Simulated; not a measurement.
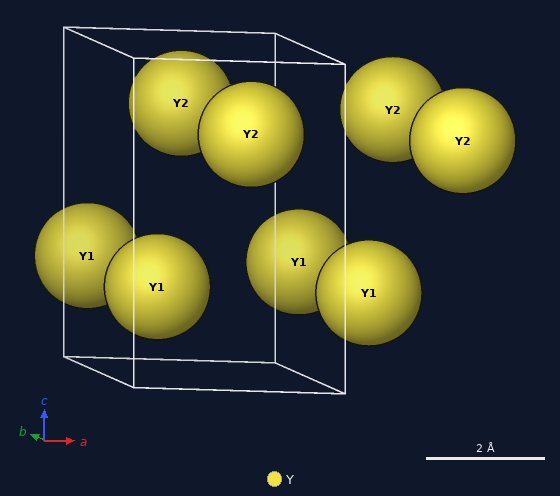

Reference structure: a crystal of Y (set up in P6_3/mmc). Style: spheres-only. Shown: the cell of the calculation, repeated 2 × 2 × 1 with one cell outlined, slightly off an axis.

The calculation used DFT r2SCAN, scalar-relativistic, plane waves, PAW. Settings: plane-wave cutoff 500 eV; k-point mesh 18 × 18 × 10; occupations gaussian; smearing width 0.1 eV; no spin polarisation.

Now this is done to it. Shear of c along a, +4.0 %, is applied. The cell is then held and the atoms relaxed.

The input:
```yaml
crystal:
  lattice:
    - [3.6822121358, 0.0, 0.0]
    - [-1.8411060679, 3.1888892517, 0.0]
    - [0.2278783922, 0.0, 5.6969598044]
  atoms:
    - { symbol: "Y", position: [0.3333333333, 0.6666666667, 0.25] }
    - { symbol: "Y", position: [0.6666666667, 0.3333333333, 0.75] }
basis:
  ecutwfc: 500
kpoints:
  mp_grid: { grid: [18, 18, 10] }
hamiltonian:
  xc: r2scan
scf:
  occupations: { method: gaussian, width: 0.1 }
output:
  forces: true
  stress: true
  eigenvalues: true
  write_density: true
  write_potential: true
  elf: true
  volumetric_format: npy
relax:
  adjacent_minimum: "off"
  f_tol: 0.008
  max_steps: 40
```

Command:
```bash
dft run input.yaml --threads 1 --pin off --max-ram 2560MiB --backend cpu --events-out ev --progress --plain --runs-dir out
```

Question: What is the effect?

Answer: The drawn cell changes at constant volume: a = b unchanged at 3.682 Å, c 5.697 → 5.702 Å (+0.1 %), α 90.0° → 91.1°, β 90.0° → 87.7°. The largest moves relative to the cell, 0.005 Å, are those of Y1 and Y2. Y1 goes along [1 2 0]. Some distances before and after: Y–Y 3.554 → 3.500 to 3.617 Å. The space group (tolerance 0.01 Å) goes from P6_3/mmc (No. 194) to C2/c (No. 15). It costs 3.9 meV per atom. Pressure: 0.0 GPa before, 0.0 GPa after. The principal stresses (compression positive) are 0.9 GPa along [3 0 −2], 0.1 GPa along [1 2 0], −0.9 GPa along [3 0 2]. It is metallic before and after.

Drawn alike, the variant:

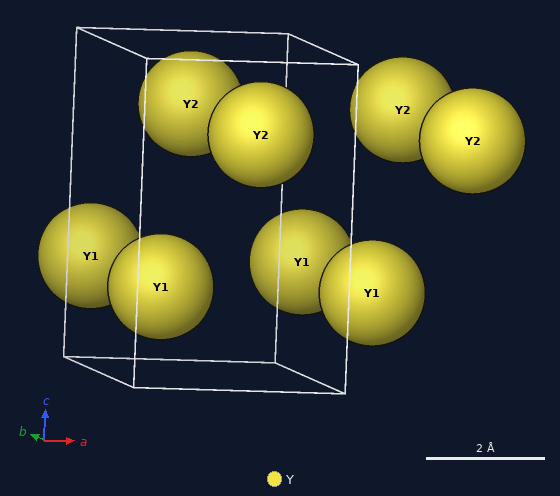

Wall time of the runs with 2 atoms in the input, where recorded: r2SCAN single point, 11 s on one thread of Intel Xeon 6975P-C (Granite Rapids); r2SCAN relaxation, 4.3 min on one thread of Arm Neoverse V2. This isn't a like-for-like benchmark. The hosts were shared, so the times are rough. The program was a development build.
